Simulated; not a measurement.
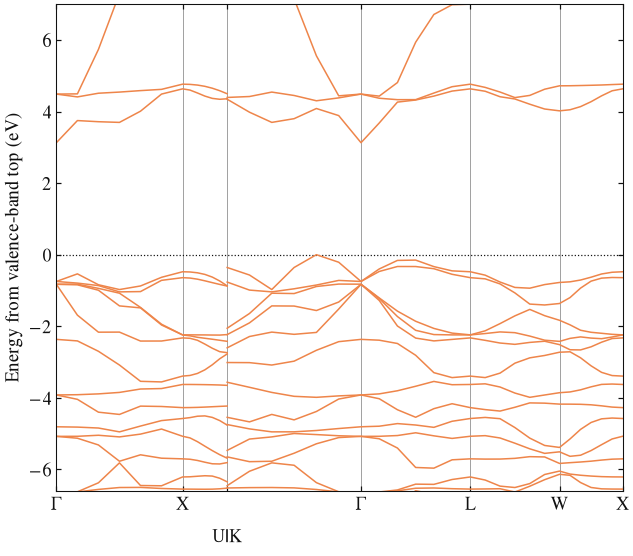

Band structure. Energies are counted from the top of the valence band. The path has few k points, so lines between them are rough.

Question: Which of these calculations gave it?
A. InSe, space group C2/m, 4 atoms in the cell, InSe type; PBE+SOC
B. NiO, space group Fm-3m (No. 225), 4 atoms in the cell, NiO type; PBEsol+U
C. LaB2Pd2C, space group I4/mmm (No. 139), 6 atoms in the cell, LaB2Pd2C type; PBE+SOC

Answer: B. The material is gapped. The gap along this path is 3.13 eV and indirect, from the valence-band top between K and Γ to the conduction-band bottom at Γ; the smallest direct gap is 3.88 eV, at Γ. Points of the k mesh off the path narrow it to 3.06 eV. The top valence band spans 1.0 eV and the lowest conduction band 1.5 eV. The direct gaps are 5.11 eV at L, 4.79 eV at W and 3.88 eV at Γ. A face-centred cubic lattice: the path Γ–X–U|K–Γ–L–W–X runs through the special points of its Brillouin zone.

DFT PBEsol+U, scalar-relativistic, plane waves, PAW, Ueff = 7.2 eV on Ni d, spin-polarised, 10×10×10 k mesh, 420 eV cutoff.

Gaps of Fe, Co and Ni magnets come out somewhat low on these PAW datasets.

Run times: 3 timed runs behind this (inputs of 4 to 6 atoms) needed 86 s to 13 min of wall time each, on 4 to 8 threads of various AMD EPYC, Arm Neoverse and Intel Xeon processors. The hosts were shared with other jobs. The program was a development build.
